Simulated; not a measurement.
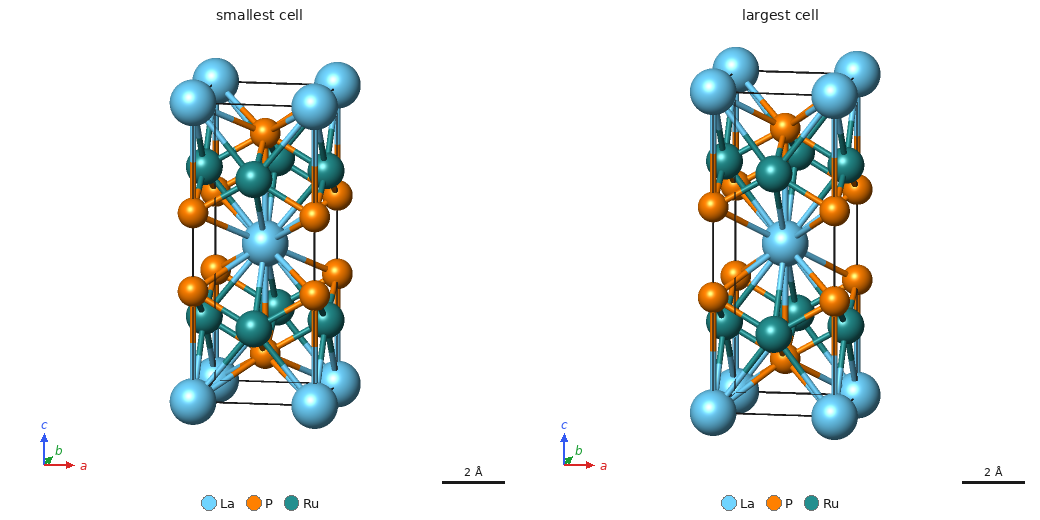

LaP₂Ru₂, ThCr₂Si₂ type, space group I4/mmm (No. 139), relaxed (cell and atoms, zero pressure) with four choices of dispersion term on top of PBEsol; the smallest and the largest of the relaxed conventional cells are drawn to one scale (sticks follow a distance rule). The start was a structure listed in the Materials Project.

Alike in all runs: unnamed code; functional PBEsol; potentials built-in PAW; cutoff 420 eV; k mesh 9 × 9 × 9 on the run's cell of 5 atoms; occupations fermi-dirac, width 0.05 eV; no spin polarisation; no spin-orbit coupling. All runs are metallic.

| level | volume (Å³/atom) | a (Å) | c (Å) |
| --- | --- | --- | --- |
| D4 | 16.62 | 4.011 | 10.333 |
| none | 17.07 | 4.013 | 10.598 |
| D3(BJ)-ATM | 16.09 | 4.026 | 9.927 |
| D3(BJ) | ? | ? | ? |

Question: What does D3(BJ) give?

Answer: Volume 15.96 Å³/atom; a 4.022 Å; c 9.866 Å. That is the smallest volume of all.

Question: Order the levels by the relaxed volume, smallest first.

Answer: D3(BJ) (15.96 Å³/atom), D3(BJ)-ATM (16.09 Å³/atom), D4 (16.62 Å³/atom), none (17.07 Å³/atom). Rows within a few tenths of a per cent can't be told apart.

Caveat: the plane-wave basis is chosen anew once the cell has moved, so the energies of steps on either side of that aren't comparable; the relaxed volumes lie -10 to -4 % from the starting cell; pairwise dispersion terms can overbind metals strongly.

Time and hardware: 4 timed runs behind this (inputs of 5 atoms) took 77 s to 1.9 min of wall time each, on one thread of Intel Xeon at 2.3 GHz. Among them: PBEsol+D4 cell relaxation, 77 s; PBEsol cell relaxation, 87 s; PBEsol+D3(BJ) cell relaxation, 97 s. Each time covers all that its run computed. The hosts were shared with other jobs. The program was a development build.
